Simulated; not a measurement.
# HgIBr: what the fields show

The calculation's input:

```
crystal:
  lattice:
    - [2.3583237817, -3.5598659087, 0.0]
    - [2.3583237817, 3.5598659087, 0.0]
    - [0.0, 0.0, 12.8347824733]
  atoms:
    - { symbol: Hg, position: [0.8388609733, 0.1611390267, 0.5025196131] }
    - { symbol: Hg, position: [0.1611390267, 0.8388609733, 0.0025196131] }
    - { symbol: I, position: [0.8785762513, 0.1214237487, 0.1359173999] }
    - { symbol: I, position: [0.1214237487, 0.8785762513, 0.6359173999] }
    - { symbol: Br, position: [0.5780247475, 0.4219752525, 0.3735619871] }
    - { symbol: Br, position: [0.4219752525, 0.5780247475, 0.8735619871] }
kpoints:
  mp_grid: { grid: [6, 6, 2] }
hamiltonian:
  xc: r2scan
  dispersion: rvv10
scf:
  occupations: { method: fermi_dirac, width: 0.03 }
relax:
  f_tol: 0.01
  cell: {}
  max_steps: 120
output:
  write_density: true
  write_potential: true
  elf: true
  volumetric_format: npy
```

Launched as:

```sh
dft run input.yaml --threads 2 --pin off --max-ram 2211MiB --backend cpu --events-out ev --progress --plain --runs-dir out
```

Below, planes, directions and counts refer to the conventional cell (a = 4.55 Å, b = 7.20 Å, c = 13.07 Å, α = 90.00°, β = 90.00°, γ = 90.00°).

The fields are those of the relaxed geometry.

Space group Cmc2₁; a cell that goes back to a database of computed crystals (as listed there, or changed since), not necessarily the ambient phase; started from the database structure prototype, which need not be the ambient phase.

Theory: DFT, r2SCAN+rVV10, plane waves, PAW.

The density is the valence pseudo-density of a PAW calculation; it isn't the true density close to the nuclei.

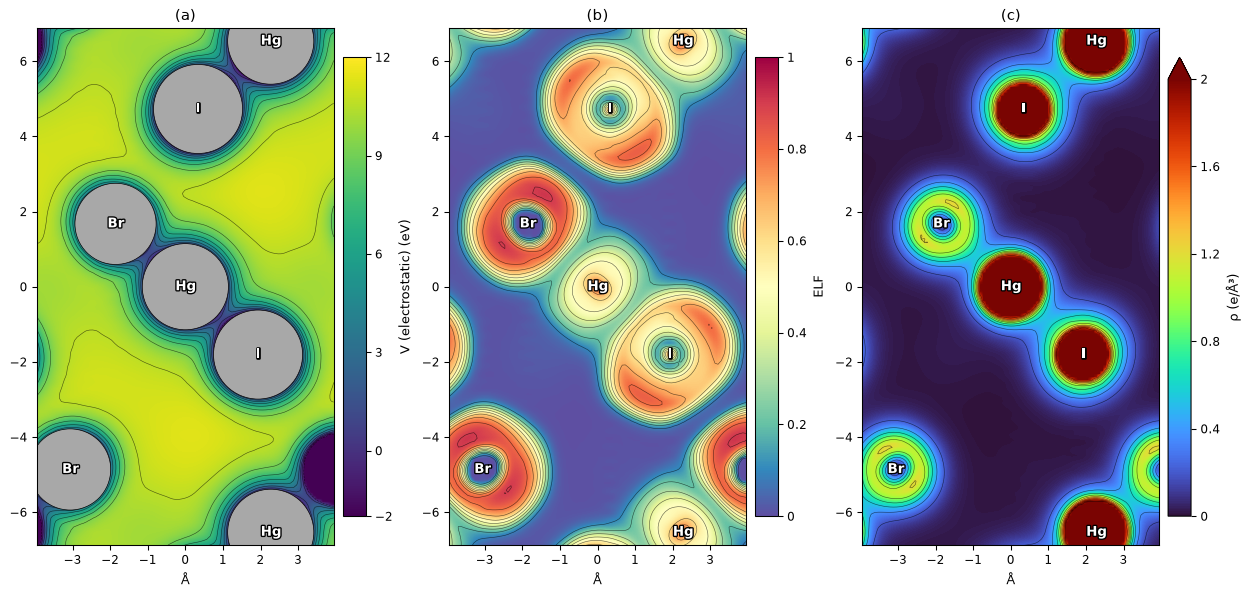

Figure 1. (a) electrostatic potential (local pseudopotential plus Hartree) felt by an electron; (b) electron localisation function; (c) valence charge density (pseudo) on the (100) plane of the conventional cell. Grey discs cover the atomic cores in the potential map.

**Read the bonding off the picture.**

Atoms in the plane: Hg, I and Br. Hg–Br (2.50 Å): ρ at the midpoint is about 0.55 e/Å³; the ELF is about 0.40 at the midpoint and 0.25 at its lowest between the atoms. Hg–I (2.65 Å): the density is about 0.52 e/Å³ at the midpoint; the ELF is about 0.50 at the midpoint and 0.25 at its lowest between the atoms. Between the atoms the lowest density in this plane is 0.004 e/Å³. The ELF also peaks beside Br and I, away from the bonds: lone-pair regions. The features right at Hg lie inside the PAW spheres, where the map follows smoothed inner orbitals and isn't to be read closely. Outside the cores the potential energy rises away from the atoms and is highest about 2.5 Å from the nearest atoms; its zero is arbitrary.

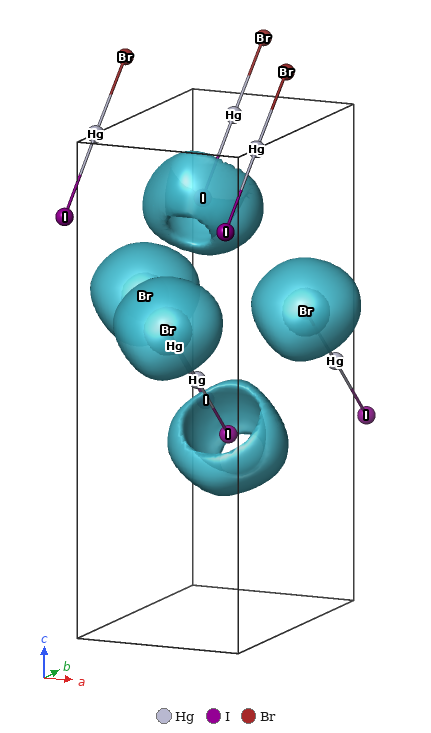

Figure 2. Isosurface of the electron localisation function at 0.7 (cyan), seen at an oblique angle. Only the valence region is drawn (cores and ρ < 0.01 e/Å³ removed). Sticks mark near contacts.

**Identify the bonds, lone pairs and shells in this picture.**

The ELF exceeds this value in four regions wrapped around Br (the valence shell of each) and four regions wrapped around I (the valence shell of each), counted in one cell of 12 atoms. Regions shared between cells count once.

**Metal or insulator at this level of theory?**

It is gapped, with a Kohn–Sham gap of 2.4 eV at the computed k-points, an upper bound to the gap of this method.

Cost: the r2SCAN+rVV10 relaxation behind this (6 atoms in its input) took 9.6 min on 2 threads of Intel Xeon at 2.5 GHz (Skylake/Cascade Lake). The host was shared, so the time is rough. The program was a development build.
